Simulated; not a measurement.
System: AlN, space group P6_3mc (No. 186).

Structure:
```xyz
4
Lattice="3.0930 0.0000 0.0000 -1.5465 2.6786 0.0000 0.0000 0.0000 4.9453" Properties=species:S:1:pos:R:3 pbc="T T T"
Al    0.0000    1.7858    0.0067
Al    1.5465    0.8929    2.4794
N     0.0000    1.7858    1.8972
N     1.5465    0.8929    4.3699
```

Calculation: infrared-active and silent optical phonons at the zone centre of an insulator with atoms at rest in the given cell, intensity summed over the level, zero macroscopic field, imaginary frequencies are negative; PAW. Level: PBE, no spin polarisation.

- wave cutoff: 420 eV
- k mesh: 12×12×6
- occupations: fixed
- pressure: 8 GPa

Describe the result: the infrared spectrum of the zone-centre phonons.

The strongest infrared line is at 685.3 cm⁻¹, followed by 625.6 (57 % of it).

| frequency (cm⁻¹) | degeneracy | infrared ((D/Å)²/amu) |
| --- | --- | --- |
| 236.3 | 2 | 0 |
| 554.6 | 1 | 0 |
| 625.6 | 1 | 36.1 |
| 676.3 | 2 | 0 |
| 685.3 | 2 | 63.8 |
| 735.3 | 1 | 0 |

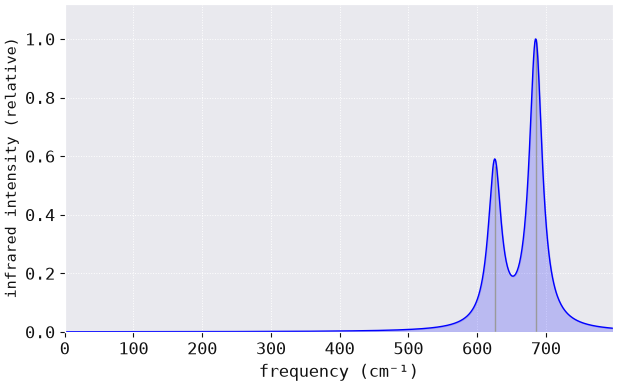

Lines are broadened by Lorentzians of 23 cm⁻¹ full width; the spectrum is scaled to its strongest line. These are zero-field (TO) frequencies; inactive modes don't show.

The PBE phonon run behind this took 2 min on one thread of Intel Xeon Platinum 8259CL (Skylake/Cascade Lake), with a peak memory of 0.81 GiB. Command: `dft run input.yaml --threads 1 --pin off --max-ram 3072MiB --backend cpu --events-out ev --progress --plain --runs-dir out`. The host was shared, so the time is rough. The program was a development build.
